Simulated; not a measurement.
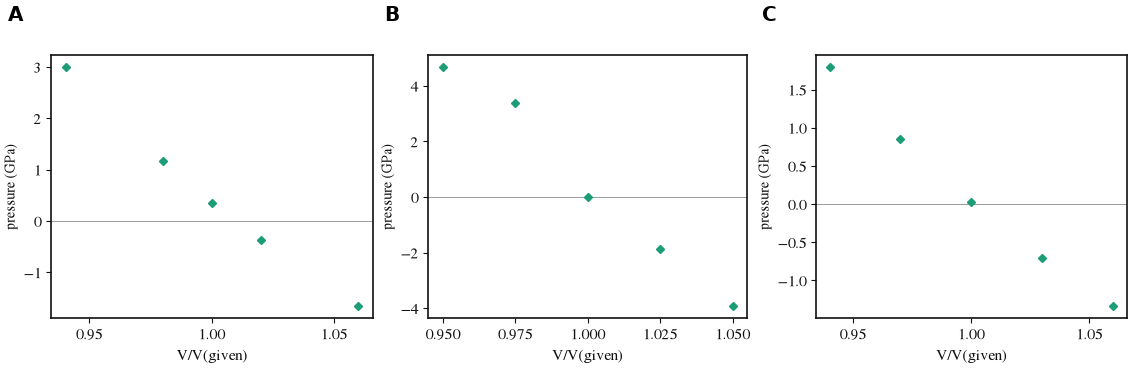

Each panel shows the pressure against V/V(given) for one of these solids: FeP, Fm-3m (No. 225), 12.9 Å³/atom; Gd, Pm-3m (No. 221), 34.7 Å³/atom; GdMg, Pm-3m (No. 221), 28.0 Å³/atom.

Computed with an electronic-structure code: periodic Kohn-Sham DFT of a crystal at fixed atoms, scaled to the stated factor times the given cell; pressure positive in compression, energy less spherical unpolarised free atoms. Level: PBE, collinear spin. The state reached is ferromagnetic.

Which panel belongs to which solid?

Answer. A is GdMg (pressure from −1.656 GPa to 2.994 GPa); B is FeP (pressure from −3.921 GPa to 4.671 GPa); C is Gd (pressure from −1.335 GPa to 1.794 GPa).

For FeP, limits of the calculation: the moment on Fe can depend on the start.

For Gd, limits of the calculation: no spin-orbit coupling on heavy atoms; open f shell, the state may not be the lowest.

For GdMg, limits of the calculation: no spin-orbit coupling on heavy atoms; open f shell, the state may not be the lowest.

Run times: 15 timed runs behind this took 8.5 to 28 s of wall time each (median 12 s), on one thread (processor not recorded). The program was a development build.
